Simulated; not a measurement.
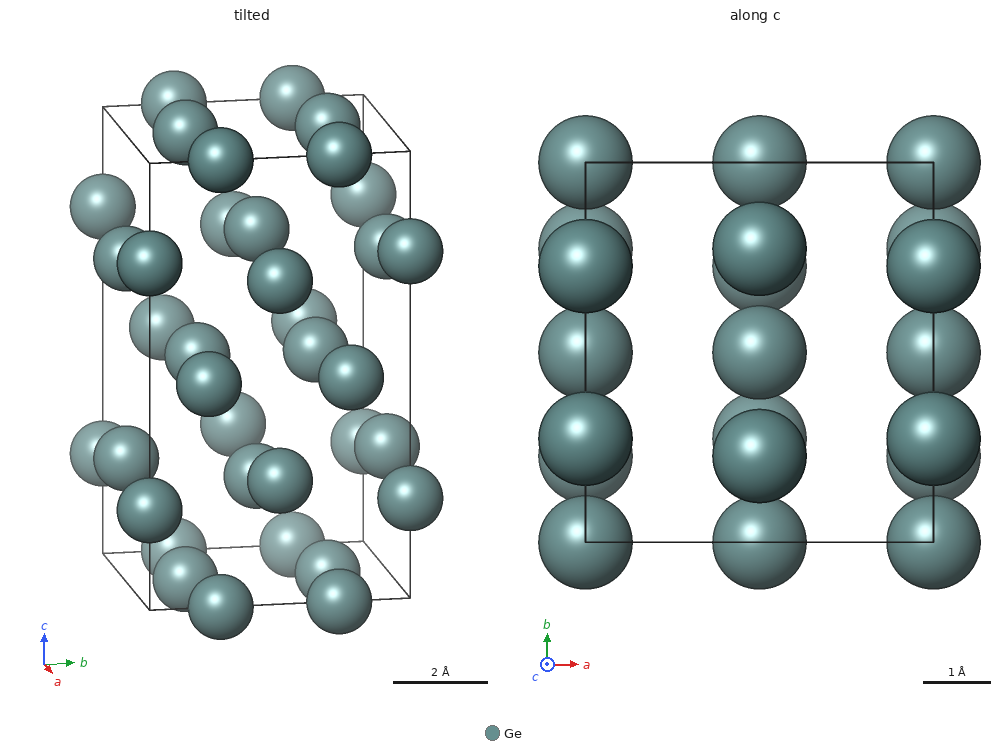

Spheres-only representation of a periodic structure, projected slightly off an axis and along the c axis. The wireframe shows the conventional unit cell.

- The element is germanium.
- Symmetry: Fmmm (No. 69), face-centred orthorhombic lattice.
- The cell holds 16 atoms.

Its origin is a structure listed in the Materials Project. Earlier steps of the study, as a rule a relaxation of our own, may have changed the cell and positions, so they can lie some per cent off the listed ones. It went into a calculation with the program.

The PBEsol single point behind this (20 atoms in its input) needed 86 s of wall time on 4 threads of Intel Xeon at 2.5 GHz (Skylake/Cascade Lake), with a peak memory of 2.2 GiB. The host was shared, and the program was a development build.
